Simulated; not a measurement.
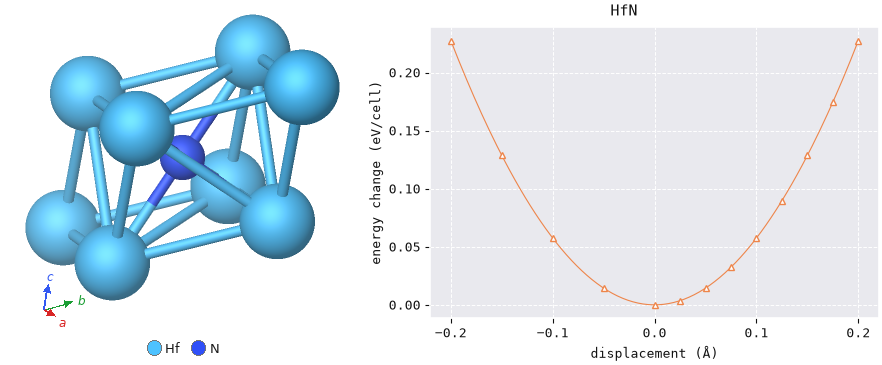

The figure shows the energy change against displacement for HfN, space group Fm-3m (No. 225). The cell is drawn beside the plot.

Starting cell:
```yaml
crystal:
  lattice:
    - [0.00000, 2.25900, 2.25900]
    - [2.25900, 0.00000, 2.25900]
    - [2.25900, 2.25900, 0.00000]
  atoms:
    - { symbol: Hf, position: [0.00000, 0.00000, 0.00000] }
    - { symbol: N, position: [0.50000, 0.50000, 0.50000] }
```

Method: all atoms of one element of a crystal moved along a line, all else fixed, by plane-wave density functional theory with PAW datasets, free energies less that of the undisturbed cell, pressure positive in compression; scalar-relativistic. Level: PBEsol, no spin polarisation.

wave cutoff 420 eV; k mesh 18×18×18; occupations Gaussian; smearing width 0.15 eV; k shift (0, 0, 0) (mesh steps); start as given; moved element N; direction (0, −0.7071, −0.7071) (Cartesian unit vector).

The points at displacement −0.15, −0.05, 0.1 and 0.2 follow from computed ones by symmetry.

From this curve and the settings, what does the calculation give for the force along the direction (sum over moved atoms) and pressure at the same points?

The force along the direction (sum over moved atoms) falls from 2.26 eV/Å at displacement −0.200 Å to −2.26 eV/Å at 0.200 Å, and changes sign near 0.000 Å. The pressure goes from 2.129 GPa at displacement −0.200 Å to 2.129 GPa at 0.200 Å, not monotonically, with a low of −3.017 GPa at 0.000 Å, and changes sign near −0.152 Å and 0.152 Å.

```
displacement (Å)  force along the direction (sum over moved atoms) (eV/Å)  pressure (GPa)
          -0.200                                                     2.26           2.129
          -0.150                                                     1.70          -0.098
          -0.100                                                     1.15          -1.712
          -0.050                                                     0.58          -2.690
           0.000                                                     0.00          -3.017
           0.025                                                    -0.29          -2.936
           0.050                                                    -0.58          -2.690
           0.075                                                    -0.86          -2.282
           0.100                                                    -1.15          -1.712
           0.125                                                    -1.42          -0.983
           0.150                                                    -1.70          -0.098
           0.175                                                    -1.98           0.939
           0.200                                                    -2.26           2.129
```

Limits of the calculation: no spin polarisation, a magnetic state may lie lower; reference crystal is not relaxed.

Cost: 9 of the runs behind this (PBEsol single point; inputs of 2 atoms) took 2.9 to 61 s of wall time each (median 52 s), on one thread of Intel Xeon 6975P-C (Granite Rapids) or Intel Xeon Platinum 8259CL (Skylake/Cascade Lake). Launch command: `dft run input.yaml --threads 1 --pin off --max-ram 2560MiB --backend cpu --events-out ev --progress --plain --runs-dir out`. The hosts were shared with other jobs. The program was a development build.
